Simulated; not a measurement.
**Run report: TaRu, phonon calculation**

TaRu (P4/mmm, 2 atoms in the cell), computed with DFT PBEsol, scalar-relativistic, plane waves, PAW, no spin polarisation.

The structure derives from an entry of the Crystallography Open Database. It belongs to a series of runs on one base structure; here: response run with phk5. Figures and captions count atoms from 1; the log counts them from 0 in places.

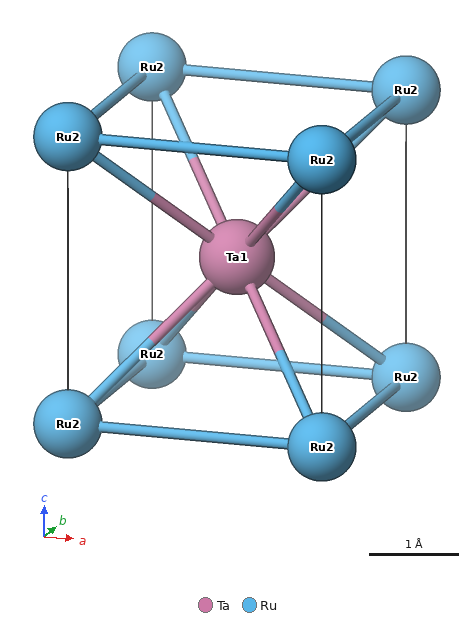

The structure (ball-and-stick view of the cell of the calculation, seen slightly off an axis; atoms are numbered from 1 in the order of the input). Near neighbours in the crystal (not all of them lie inside the picture): Ta has 8 Ru at 2.73 Å and 4 Ta at 3.03 Å; Ru has 4 Ru at 3.03 Å and 8 Ta at 2.73 Å.

Summary

```csv
quantity,value
outcome,converged
space group (tolerance 0.01 Å),P4/mmm (123)
electrons treated,29
free energy,−15623.6873 eV
Fermi energy,21.653 eV
gap on the k-point mesh,none (metallic)
hardware,"1 thread of Intel Xeon (Granite Rapids), 32 GiB of memory available, shared host"
wall time,4.6 s
peak memory,0.45 GiB
```

Notes

Results are sensitive to the k-point mesh. Spin–orbit coupling is left out, which matters for Ta.

Input file
```yaml
crystal:
  lattice:
    - [3.0280813936, 0.0, 0.0]
    - [0.0, 3.0280813936, 0.0]
    - [0.0, 0.0, 3.3815681473]
  atoms:
    - { symbol: Ta, position: [0.5, 0.5, 0.5] }
    - { symbol: Ru, position: [0.0, 0.0, 0.0] }
basis:
  ecutwfc: 420
kpoints:
  mp_grid: { grid: [5, 5, 4] }
hamiltonian:
  xc: pbesol
scf:
  occupations: { method: fermi_dirac, width: 0.15 }
output:
  eigenvalues: true
phonons:
  method: dfpt
```

Launched with:
```bash
dft run input.yaml --threads 1 --pin off --max-ram 3072MiB --backend cpu --events-out ev --progress --plain --runs-dir out
```

Output
```
zone centre: on kpoints.mp_grid the ground state, and the responses unless they are solved on pairs of k-points, stand on 27 of the mesh's 100 k-points, reduced under 8 symmetry operations, with k and −k counted as one. Each operation leaves every solved displacement unchanged or reverses it
Engine: dft, x86_64-unknown-linux-gnu
Pseudopotentials: kind: paw
Pseudopotential: Ta, paw, valence charge 13, recommended cutoff 420 eV (normal), Ta.paw
Pseudopotential: Ru, paw, valence charge 16, recommended cutoff 420 eV (normal), Ru.paw
Functional definition: PBEsol
  exchange = pbesol_x
  correlation = pbesol_c
Crystal: 2 atoms, lattice volume = 31.007 Å³
Basis set: ecut = 420 eV, 595 PW (Γ), exchange–correlation on 48×48×48 points (8 copies of the dense FFT grid, shifted against one another)
Bands: 19, of which v1, the nominal top of the filled ones, is band 15 counted from 1 (14 counted from 0)
Symmetry: 16 space group operations
k-points: 27 of 100 (irreducible under 8 space group operations)
Non-local potential: Ta, projectors of the file, l = 0: 3, l = 1: 2, l = 2: 2, l = 3: 1
Non-local potential: Ru, projectors of the file, l = 0: 3, l = 1: 2, l = 2: 2, l = 3: 1
PAW form: soft (Blöchl's): semilocal exchange-correlation on the pseudo side does not see the compensation charge
PAW frozen core: Ta, regenerated for the run's functional, and the local potential with it (the file was generated under x = pbe(κ = 0.804, μ = 0.2195149727645171), c = pbe(β = 0.06672455060314922))
PAW frozen core: Ru, regenerated for the run's functional, and the local potential with it (the file was generated under x = pbe(κ = 0.804, μ = 0.2195149727645171), c = pbe(β = 0.06672455060314922))
PAW one-centre angular grid: Ta, 590 points (default); XC on 64 Gauss nodes
PAW one-centre angular grid: Ru, 590 points (default); XC on 64 Gauss nodes
Initial density: superposition of atomic densities (neutral atoms: chi_scale 0, normalization atom), corrected by the library's trained network
Initial wavefunctions: pseudopotential atomic-orbital guess
Functional: x = pbesol(κ = 0.804, μ = 0.12345679012345678), c = pbesol(β = 0.046)
SCF iter   1: F=—  HF=-15623.688827 eV  |F-HF|=—  |Δ(HF+E_count)|=         —  Δρ=6.66e-3  dr2=9.79e-3  ethr=1.77e-3  ⟨swp⟩=5.0  Hψ=2131  notcnv=0
preconditioner: auto → none  [metal: Δε(μ)=0.041 eV  Ē_g=5.702 eV  σ=0.150 eV  W_gap=0.07  n_scr=6 (ndim 8)  ℏωp=24.0 eV  f_vac=0.000  D(μ)=1.70/eV (n_scr^D=18)  sad-step TF]
SCF iter   2: F=—  HF=-15623.687913 eV  |F-HF|=—  |Δ(HF+E_count)|=   9.14e-4  Δρ=3.34e-3  dr2=2.20e-3  ethr=3.38e-5  ⟨swp⟩=2.0  Hψ=991  notcnv=0
SCF iter   3: F=—  HF=-15623.687330 eV  |F-HF|=—  |Δ(HF+E_count)|=   5.83e-4  Δρ=2.60e-4  dr2=1.64e-5  ethr=7.57e-6  ⟨swp⟩=2.3  Hψ=788  notcnv=0
SCF iter   4: F=—  HF=-15623.687327 eV  |F-HF|=—  |Δ(HF+E_count)|=   3.18e-6  Δρ=8.43e-5  dr2=3.23e-6  ethr=5.64e-8  ⟨swp⟩=2.3  Hψ=944  notcnv=0
SCF iter   5: F=—  HF=-15623.687330 eV  |F-HF|=—  |Δ(HF+E_count)|=   2.45e-6  Δρ=2.13e-5  dr2=1.20e-7  ethr=1.11e-8  ⟨swp⟩=2.2  Hψ=734  notcnv=0
SCF iter   6: F=—  HF=-15623.687327 eV  |F-HF|=—  |Δ(HF+E_count)|=   2.22e-6  Δρ=4.41e-6  dr2=3.99e-9  ethr=4.15e-10  ⟨swp⟩=2.5  Hψ=851  notcnv=0
SCF iter   7: F=—  HF=-15623.687327 eV  |F-HF|=—  |Δ(HF+E_count)|=  2.55e-10  Δρ=5.71e-7  dr2=4.00e-11  ethr=1.37e-11  ⟨swp⟩=2.1  Hψ=758  notcnv=0
SCF iter   8: F=-15623.687327 eV  HF=-15623.687327 eV  |F-HF|=1.82e-12  |Δ(HF+E_count)|=  1.82e-12  Δρ=5.43e-8  dr2=3.57e-13  ethr=1.00e-12  ⟨swp⟩=5.6  Hψ=2318  notcnv=0
SCF 1 converged in 8 iterations: F = -15623.687327 eV  dr2 = 3.57e-13
  greatest PAW one-centre occupation: 1.000 electrons in one spin orbital (limit 2), on the Ta atom at site 0 (counted from 0), in its partial waves of l = 0
```

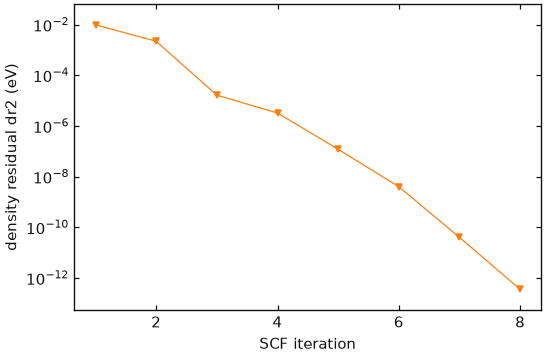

Convergence of the self-consistent field: density residual dr2 against the SCF iteration. The residual falls at every step.

```
DFPT response loops at Γ: preconditioner auto → Kerker (q_TF=auto, 2.698 Å⁻¹) (partly filled bands, converged f_vac=0.000); β = 1.00, the filter's whole step (`scf.mixing.beta` (0.50) is not read by the response loops under this deck's `scf.mixing.preconditioner`; to damp them name `kerker` or `kerker_dos`, under which they read `scf.mixing.beta`, and type it under 1.00, their step now; both keys bind the ground state too); Broyden in place of MSR1
SCF converged after 8 iterations
Free energy (F): -15623.687327 eV
Harris-Foulkes:  -15623.687327 eV  (|F-HF|=1.82e-12)
Internal energy: -15623.563549 eV  (E = F + TS)
E sigma→0 (E₀):  -15623.625438 eV
Entropy (-TS):   -0.123778 eV (-61.889 meV/atom)
Fermi energy:    21.653437 eV
--- Per-component energies (eV) ---
  E_band       = -162.026454
  E_kinetic    = 881.785401
  E_local      = -1897.761491  (includes V_loc(G=0)·N_el)
  E_nonlocal   = 362.195550
  E_hartree    = 636.569246
  E_xc         = -407.171299
  E_vxc        = -443.411621  (∫ρ·V_xc dr)
  E_paw        = -11672.197631  (= ΣΔE_a)
  E_vpaw       = -337.972711  (= ΣTr[D̂ρ^β])
  E_aug_tail   = -0.000068  (compensation charges beyond the density's cutoff)
  E_ewald      = -3527.450200
  E_core_change = 0.466942  (= ΣΔE_core)
  E_smearing   = -0.123778  (= −TS)
  E_closure    = -0.000000  (closes the sum)
  Σ components = -15623.687327   (vs F -15623.687327, Δ=0.00e0)
--- Band table (eV; the first three rows and the last of 27) ---
  k-point 0: bands = ["-51.0886", "-46.5753", "-21.1164", "-21.0711", "-21.0711", "-13.0128", "-12.8586", "-12.8586", "12.9664", "15.7382", "15.9792", "19.3514", "19.3514", "20.2742", "22.1519", "23.6064", "26.1910", "26.3181", "26.3181"]
  k-point 1: bands = ["-51.0857", "-46.5752", "-21.1329", "-21.0650", "-21.0650", "-13.1188", "-12.8656", "-12.8656", "14.1224", "16.4646", "16.5734", "19.5638", "19.5638", "20.5789", "20.8804", "23.1967", "24.1507", "24.1507", "25.5671"]
  k-point 2: bands = ["-51.0829", "-46.5750", "-21.1492", "-21.0589", "-21.0589", "-13.2229", "-12.8725", "-12.8725", "16.1369", "16.8415", "17.7636", "19.1131", "19.9535", "19.9535", "20.9597", "21.7971", "22.5812", "22.5812", "24.7821"]
  k-point 26: bands = ["-51.0586", "-46.5296", "-21.2078", "-21.2032", "-21.1274", "-13.2648", "-13.2549", "-13.1203", "17.7566", "17.7991", "18.2910", "18.8758", "18.9656", "18.9746", "21.3372", "22.3609", "25.2857", "25.9473", "29.1372"]
--- Phonons (Γ-DFPT): 4 representative perturbations + reference, on 27 of 100 k-points (Σ response iterations 14) ---
  k mesh reduced under 8 symmetry operations, with k and −k counted as one. Each operation leaves every solved displacement unchanged or reverses it
  ASR residual: 1.603e-3 → 0.000e0 eV/Å²; symmetrization residual: 3.950e-5 eV/Å²
  ASR residual per site (eV/Å²): 8.98e-4 1.60e-3
  Γ frequencies (cm⁻¹): 0.00 0.00 0.00 146.53 146.53 173.29
  non-analytic LO–TO correction: not included (Born effective charges unavailable; polar crystals: no LO–TO splitting at Γ)
```

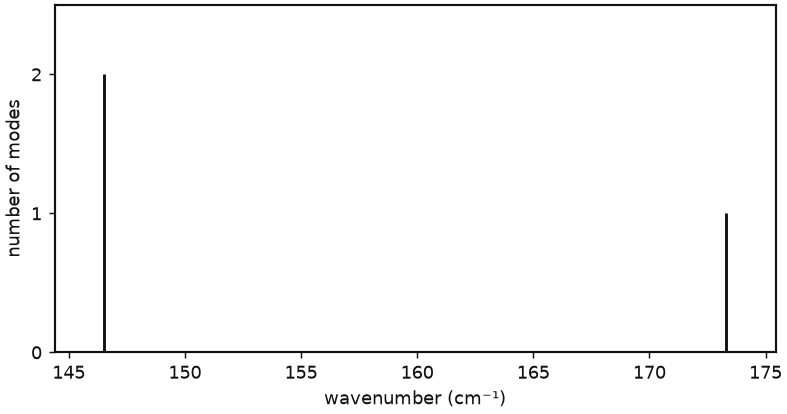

Optical phonons at the zone centre (no LO–TO term); neighbouring modes closer than 3 cm⁻¹ are counted in one stick. 3 modes from 147 to 173 cm⁻¹, none imaginary.

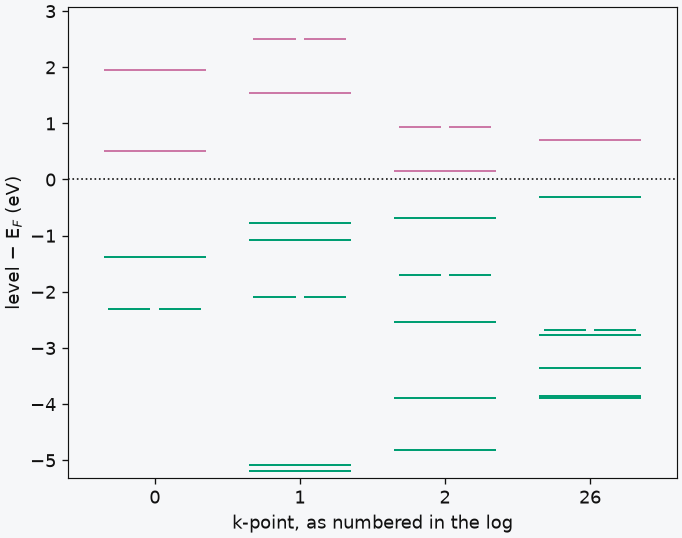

Kohn–Sham levels near the Fermi level (dotted) at the few k-points that the log prints; levels within 0.02 eV of each other stand side by side. The system is metallic on the full mesh.
